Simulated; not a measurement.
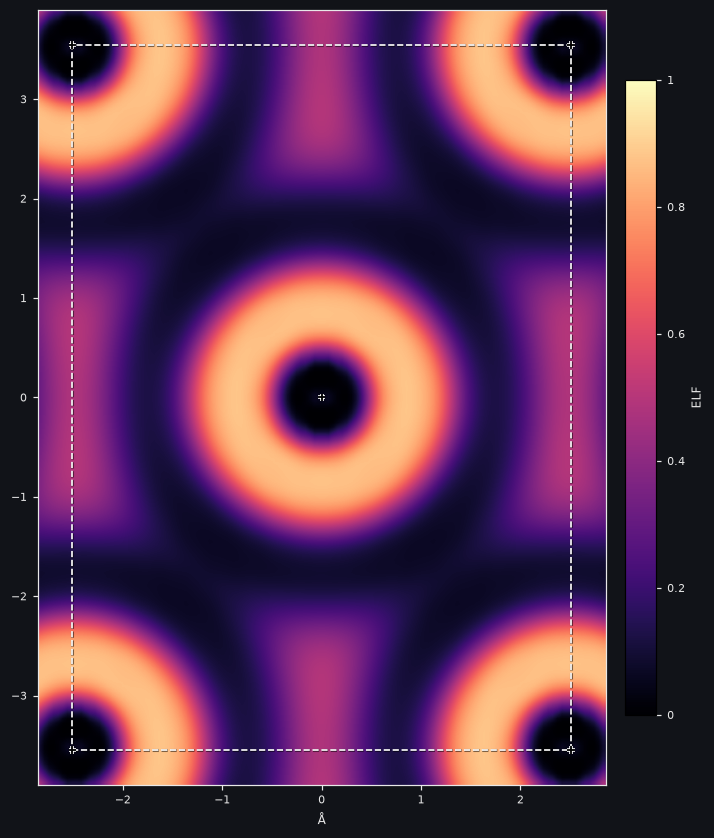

The ELF on a plane through atoms (crosses mark nuclei in the plane).

These are results of an electronic-structure code, DFT PBE, scalar-relativistic, plane waves, PAW, not measurements.

Candidates:
A. Ba, a = 5.01 Å, b = 5.01 Å, c = 5.01 Å, α = 90.00°, β = 90.00°, γ = 90.00°. Space group Im-3m.
B. BPO4, a = 4.44 Å, b = 4.44 Å, c = 6.71 Å, α = 90.00°, β = 90.00°, γ = 90.00°. Space group I-4.
C. SnO2, a = 3.96 Å, b = 3.96 Å, c = 9.87 Å, α = 90.00°, β = 90.00°, γ = 90.00°. Space group I4₁/amd; a structure from a database of computed crystals, not necessarily the ambient phase; changed on purpose from its base cell (volume × 0.91, shape and atoms relaxed); computed pressure about 16 GPa in this cell.

Question: Which candidate gave the map?

Answer: Candidate A: Ba on the (101) plane of the conventional cell, which holds Ba. Ba–Ba (4.34 Å): the ELF is about 0.10 at the midpoint (no shared electron pair shows on this line).

Wall times: PBE cell relaxation (2 runs), 1.4 to 62 s each on 1 to 4 threads; PBE fixed-volume relaxation (6 atoms), 1.8 min on one thread. They ran on Arm Neoverse V1 or Arm Neoverse V2. The times give a sense of scale, and aren't a controlled comparison. The hosts were shared, and the program was a development build.
